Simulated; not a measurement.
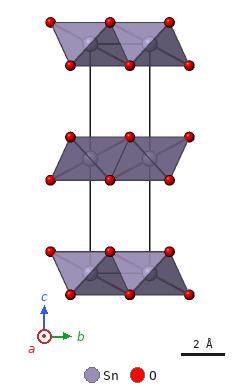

This is the input geometry for a relaxation of a crystal of SnO₂ (set up in P6_3/mmc) (coarse preliminary run). The picture is a polyhedral view of the cell of the calculation, seen along the a axis.

All numbers below come from DFT r2SCAN, scalar-relativistic, plane waves, PAW.

Input file:
```yaml
crystal:
  lattice:
    - [3.2305756168, 0.0, 0.0]
    - [-1.6152878084, 2.797760553, 0.0]
    - [0.0, 0.0, 10.790562]
  atoms:
    - { symbol: Sn, position: [0.0, 0.0, 0.5] }
    - { symbol: Sn, position: [0.0, 0.0, 0.0] }
    - { symbol: O, position: [0.66666667, 0.33333333, 0.405862] }
    - { symbol: O, position: [0.66666667, 0.33333333, 0.094138] }
    - { symbol: O, position: [0.33333333, 0.66666667, 0.594138] }
    - { symbol: O, position: [0.33333333, 0.66666667, 0.905862] }
basis:
  ecutwfc: 500
kpoints:
  mp_grid: { grid: [6, 6, 2] }
hamiltonian:
  xc: r2scan
scf:
  occupations: { method: gaussian, width: 0.1 }
output:
  forces: true
  stress: true
  eigenvalues: true
relax:
  adjacent_minimum: "off"
  f_tol: 0.05
  max_steps: 80
  cell: { stress_tol: 0.5 }
```

Command:
```bash
dft run input.yaml --threads 1 --pin off --max-ram 2560MiB --backend cpu --events-out ev --progress --plain --runs-dir out
```

Q: Where does the relaxation end?

A: Over 1 accepted move (2 points after the start) the energy falls by 15.1 meV per atom. The largest force component goes from 0.63 to 0.027 eV/Å. Pressure: −6.09 GPa at the start and 0.26 GPa at the end. The SCF was repeated once at an unchanged geometry on a basis and grid sized afresh for the cell, which shifted the energy by 0.1 meV per atom at most. The largest moves relative to the cell, 0.029 Å, are those of O3, O4, O5 and O6. O3 goes along +c. Sn stays in place. Cell: a = b 3.231 → 3.184 Å (−1.4 %), c 10.791 → 10.877 Å (+0.8 %). Volume −2.1 %. Among the contacts that change: Sn1–O3 2.124 → 2.090 Å. The space group stays P6_3/mmc (No. 194).

After the run, drawn alike:

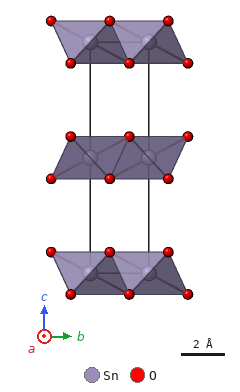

Limits of the set-up: without a dispersion correction the spacing of layers or molecules that only dispersion holds together is unreliable.

Time and hardware: a run of the r2SCAN cell relaxation behind this (6 atoms in its input) needed 23 s (wall time) on one thread of Arm Neoverse V1, with a peak memory of 0.56 GiB. The host was shared with other jobs. The program was a development build.
